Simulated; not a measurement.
System: Cu₃Pd (space group Pm-3m).

How it was computed, with an electronic-structure code: plane-wave DFT, no spin polarisation; energies at scaled volumes of the given cell, shape and fractions fixed, counted from the fit's minimum, third-order Birch-Murnaghan fit. All runs: no spin polarisation.

```
       setting        value
        k mesh        7×7×7
   occupations  Fermi–Dirac
smearing width      0.05 eV
    potentials   built-in PAW
```

Settings that differ: r2SCAN: density cutoff 2000 eV, wave cutoff 500 eV; PBEsol: density cutoff 1680 eV, wave cutoff 420 eV.

Describe the result: the energy against volume, with one curve for each functional. The cases: r2SCAN; PBEsol.

The fitted equilibrium volumes, smallest first, are PBEsol 12.212, r2SCAN 12.396 Å³/atom. The fitted bulk moduli, smallest first, are r2SCAN 168.4, PBEsol 177.2 GPa.

r2SCAN:
```
volume (Å³/atom)  energy (meV/atom)
           11.81              16.23
           12.06               5.09
           12.31               0.32
           12.56               1.13
           12.81               6.88
           13.06              16.96
           13.31              30.92
```

PBEsol:
```
volume (Å³/atom)  energy (meV/atom)
           11.81               7.95
           12.06               1.10
           12.31               0.42
           12.56               5.20
           12.81              14.78
           13.06              28.59
           13.31              46.13
```

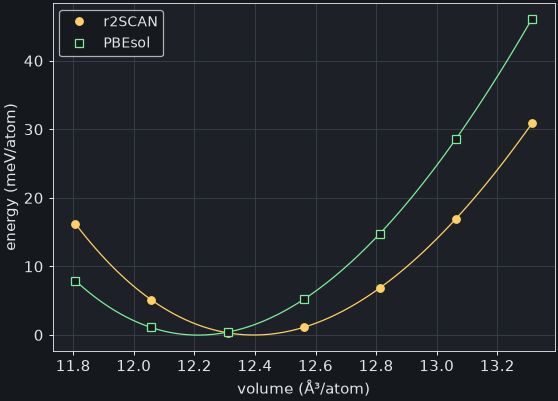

Wall times with 4 atoms in the input: PBEsol single point (7 runs), 2.3 to 3.4 s each; r2SCAN single point (7 runs), 5.3 to 6.3 s each; PBEsol equation of state, 19 s; r2SCAN equation of state, 40 s. They ran on one thread of Intel Xeon at 2.3 GHz. This isn't a like-for-like benchmark. The hosts were shared with other jobs. The program was a development build.
